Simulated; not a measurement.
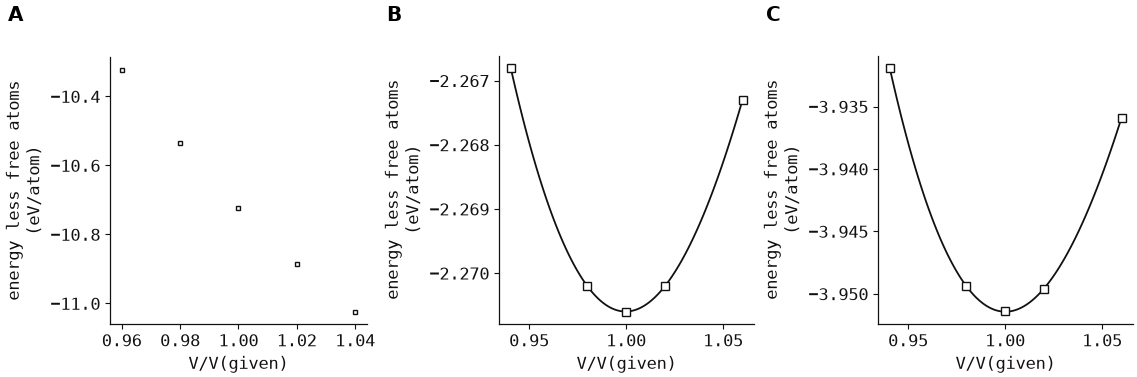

Each panel shows the energy less free atoms against V/V(given) for one of these solids: H, P6_3/mmc (No. 194), 3.1 Å³/atom; InP, Fm-3m (No. 225), 21.3 Å³/atom; Re, P6_3/mmc (No. 194), 12.2 Å³/atom.

How it was computed, with an electronic-structure code: periodic Kohn-Sham DFT of a crystal at fixed atoms, scaled to the stated factor times the given cell; pressure positive in compression, energy less spherical unpolarised free atoms. Level: PBE.

Question: Which panel belongs to which solid?

Answer: A is Re (energy less free atoms from −11.0242 eV/atom to −10.3221 eV/atom); B is H (energy less free atoms from −2.2706 eV/atom to −2.2668 eV/atom, V0 3.079 Å³/atom, B0 103 GPa); C is InP (energy less free atoms from −3.9514 eV/atom to −3.9319 eV/atom, V0 21.27 Å³/atom, B0 73.3 GPa).

For H, limits of the calculation: coarse k mesh; the atomic fractions, and in a volume scan the shape, are frozen while scaling, which makes layered, chain and framework solids too stiff.

For Re, limits of the calculation: cell far from its zero-pressure volume; no spin-orbit coupling on heavy atoms; the volumes run don't bracket the minimum of the energy, so any equilibrium value is extrapolated; the atomic fractions, and in a volume scan the shape, are frozen while scaling, which makes layered, chain and framework solids too stiff.

Cost: 15 timed runs behind this (inputs of 2 atoms) took 1.7 to 74 s of wall time each (median 9.6 s), on one thread (processor not recorded). The program was a development build.
